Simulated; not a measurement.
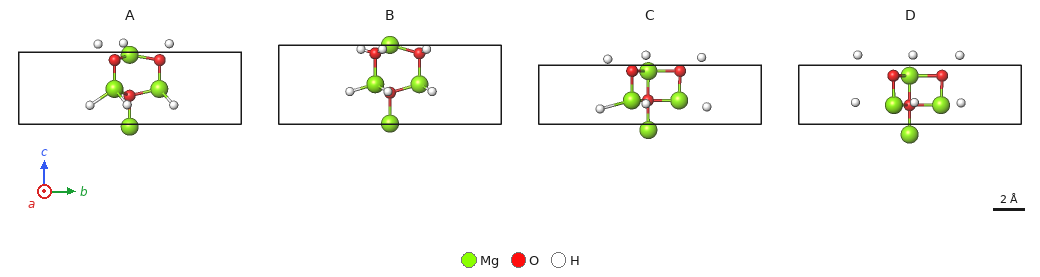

4 geometries from one relaxation of a wire of composition MgH$_{3}$O, in shuffled order. A ball-and-stick model of the cell of the calculation, with the vacuum cut short, seen along the a axis.

Case: wire along [0 0 1], 8 atoms a period, capped with H.

Theory: DFT PBE, scalar-relativistic, plane waves, PAW. (plane-wave cutoff 420 eV; k-point mesh 1 × 1 × 7; occupations gaussian; smearing width 0.05 eV; no spin polarisation; cell relaxed at fixed a, b, alpha, beta, gamma; force threshold 0.02 eV/Å; at most 45 steps)

### Put them in the order of the run, from the start to the converged end.

B, A, C, D. They are steps 0, 10, 16, 35, at +7.951 eV per cell of the calculation, +2.758 eV per cell of the calculation, +0.302 eV per cell of the calculation relative to the last. The largest moves relative to the centre of the atoms, 1.77 Å, are those of H atoms. Largest moves by element: H 1.77 Å, Mg 0.72 Å, O 0.36 Å. Along the periodic axis the drawn cell goes c 5.118 → 3.826 Å (−25.3 %). Some distances before and after: H–O 0.970 → 2.687 Å, H–H 2.473 → 0.757 Å, Mg–O 3.111 → 1.913 Å, H–Mg 1.720 → 2.536 Å. New near contacts form, among them: H–H (2.47 → 0.76 Å), Mg–O (3.11 → 1.91 Å), Mg–O (3.11 → 1.92 Å). Near contacts open, among them: H–Mg (1.72 → 2.52 Å), H–Mg (1.72 → 2.53 Å), H–Mg (1.72 → 2.54 Å), H–O (0.97 → 2.67 Å). Bond angles that change, for instance: Mg–O–Mg 106.1° → 87.9°, O–Mg–O 106.1° → 90.0°, Mg–O–Mg 106.1° → 90.0°. After 32 accepted moves (35 points after the start) the energy has fallen by 7.951 eV per cell of the calculation. The largest force component goes from 2.2 to 0.014 eV/Å. The line search rejected the trial step at point 7 of the run, counted from 0. At 2 points the geometry stayed and the basis and grid were re-selected for the new cell (energy shift of 31.2 meV per cell of the calculation at most each time).

A run of the PBE cell relaxation behind this (20 atoms in its input) took 5.1 min of wall time on 4 threads of Intel Xeon Platinum 8488C (Sapphire Rapids), with a peak memory of 1.6 GiB. Command: `dft run input.yaml --threads 4 --pin off --max-ram 11264MiB --backend cpu --events-out ev --progress --plain --runs-dir out`. The host was shared with other jobs. The program was a development build.
